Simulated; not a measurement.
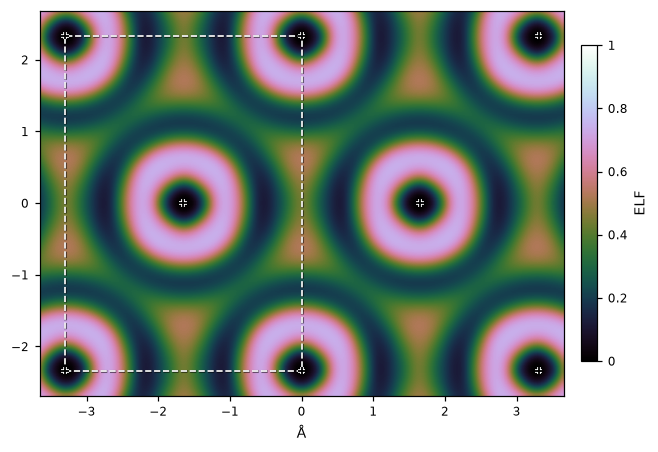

The ELF on a plane through atoms (crosses mark nuclei in the plane).

The calculation used DFT r2SCAN, scalar-relativistic, plane waves, PAW.

Candidates:
A. Ta, a = 3.30 Å, b = 3.30 Å, c = 3.30 Å, α = 90.00°, β = 90.00°, γ = 90.00°. Space group Im-3m; a structure from a database of computed crystals, not necessarily the ambient phase.
B. InGaAs2, a = 4.16 Å, b = 4.16 Å, c = 20.48 Å, α = 90.00°, β = 90.00°, γ = 120.00°. Space group R3m; a structure from a database of computed crystals, not necessarily the ambient phase.
C. Te2Mo, a = 3.45 Å, b = 3.45 Å, c = 17.00 Å, α = 90.00°, β = 90.00°, γ = 120.00°. Space group P-6m2; a structure from a database of computed crystals, not necessarily the ambient phase; changed on purpose from its base cell (equal strain along all axes, cell held, atoms relaxed: -3.0 %); computed without spin polarisation.

> Which system is this?

Candidate A: Ta on the (011) plane of the conventional cell, which holds Ta. Ta–Ta (2.86 Å): the ELF is about 0.30 at the midpoint; no shared electron pair shows on this line.

Cost: 3 timed runs behind this (inputs of 2 to 4 atoms) took 23 s to 5.9 min of wall time each, on one thread of various Intel Xeon processors. The hosts were shared with other jobs. The program was a development build.
